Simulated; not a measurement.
Take the following structure.

```yaml
crystal:
  lattice:
    - [3.73433, 0.00000, 0.00000]
    - [0.00000, 3.73433, 0.00000]
    - [0.00000, 0.00000, 5.42548]
  atoms:
    - { symbol: In, position: [0.50000, 0.50000, 0.50000] }
    - { symbol: Ga, position: [0.00000, 0.00000, 0.00000] }
    - { symbol: As, position: [0.00000, 0.50000, 0.77342] }
    - { symbol: As, position: [0.50000, 0.00000, 0.22658] }
```

Characterise the structure given above.

Answer. Its composition is InGaAs$_{2}$. The atoms follow space group P-4m2 (No. 115); the Bravais lattice is primitive tetragonal. The cell holds 4 atoms (1 In, 1 Ga, 2 As), Z = 1. Each In atom has four As in a distorted tetrahedral arrangement at 2.38 Å around it. Each Ga atom is coordinated by four As in a tetrahedral arrangement at 2.24 Å. Each As atom has two In and two Ga in a distorted tetrahedral arrangement (2.38 Å to In, 2.24 Å to Ga) around it. The bonds build a three-dimensional framework.

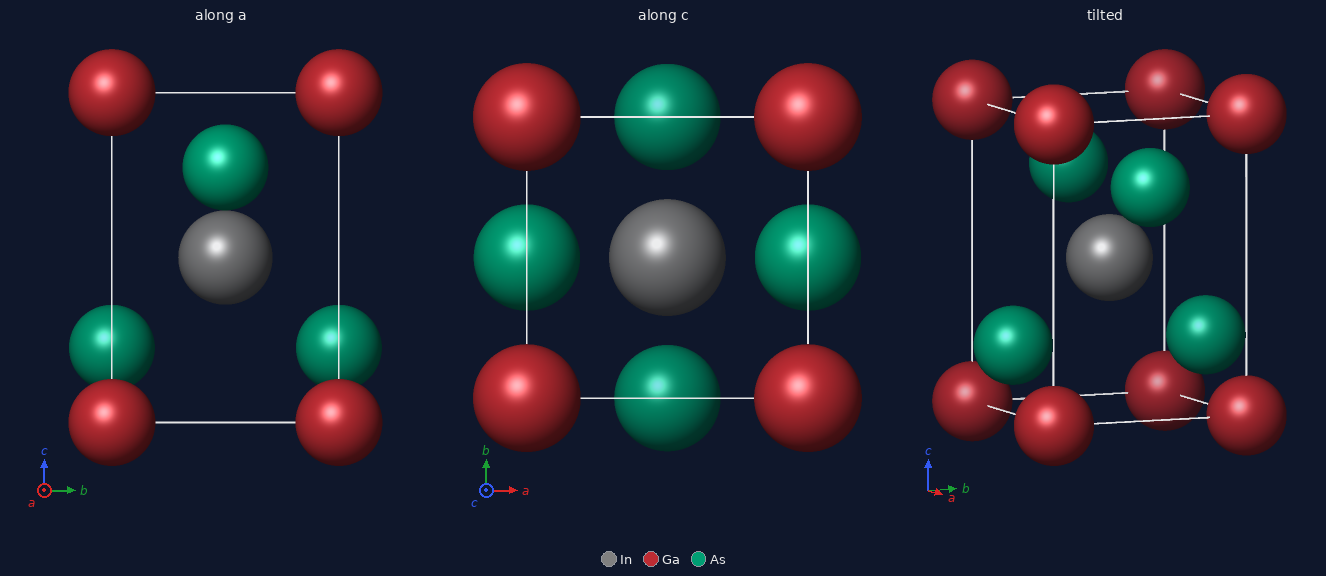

We look at a spheres-only model of the crystal along the a axis, along the c axis and slightly off an axis. The frame is the conventional unit cell; atoms at its boundary are shown with their periodic copies.

Provenance: a structure listed in the Materials Project. Earlier steps of the study may have refined or changed the cell and positions. A calculation with the program used it as input.

At this level of theory the cell isn't at rest (compressed, at 40 GPa), so its distances can differ from those at equilibrium, the more so the softer the solid.

Time and hardware: the run behind this (4 atoms in its input, 2 SCF iterations) took 64 s on one thread of Arm Neoverse V1, with a peak memory of 0.53 GiB. The command was `dft run input.yaml --threads 1 --pin off --max-ram 2560MiB --backend cpu --events-out ev --progress --plain --runs-dir out`. The host was shared with other jobs. The program was a development build.
